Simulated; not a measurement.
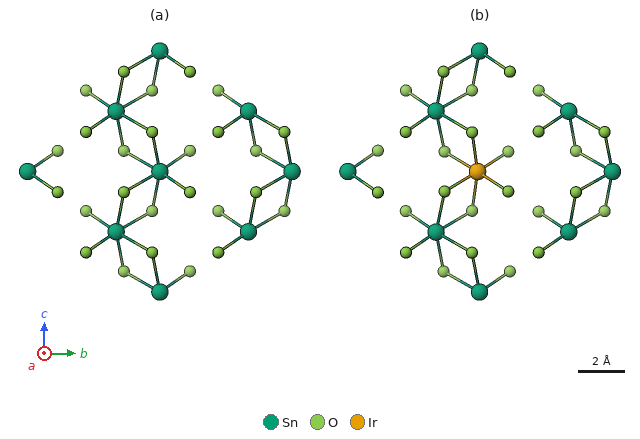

Left: perfect SnO2. Right: the same region with one point defect, after relaxing the atoms in a supercell of 48 sites. The picture is a ball-and-stick view of the atoms within 6.0 Å of one point, in a slice 3.4 Å thick across the line of sight, seen along the a axis.

Computed with DFT PBE, scalar-relativistic, plane waves, PAW. Settings: plane-wave cutoff 420 eV; k-point mesh 2 × 2 × 2; occupations gaussian; smearing width 0.01 eV; mesh shifted by (0.5, 0.5, 0.5); collinear spin. The cell is small and the k-mesh coarse, so the numbers are rough. The axes drawn are those of the host's conventional cell.

> What kind of defect was made?

A tin atom is replaced by iridium.

The charge state of the cell is 0.

> What does the relaxation do around it?

In the host the Sn atom has 6 O at 2.06 to 2.14 Å; the Ir atom ends with 6 O at 2.00 to 2.05 Å. Of the host's atoms, an oxygen atom moves furthest from its site, by 0.10 Å. The Ir atom itself moves 0.10 Å from where it was put. The cell's net moment is 1.00 μB. Relaxing the atoms from the host's sites lowers the energy by 0.34 eV. At a tolerance of 0.02 Å the relaxed supercell has space group C2.

Wall times with 48 atoms in the input, where recorded: PBE single point, 9 s on 4 threads of Intel Xeon 6975P-C (Granite Rapids); PBE relaxation, 5.4 min on 4 threads of Intel Xeon Platinum 8488C (Sapphire Rapids). This isn't a like-for-like benchmark. The machines were shared, and the program was a development build.
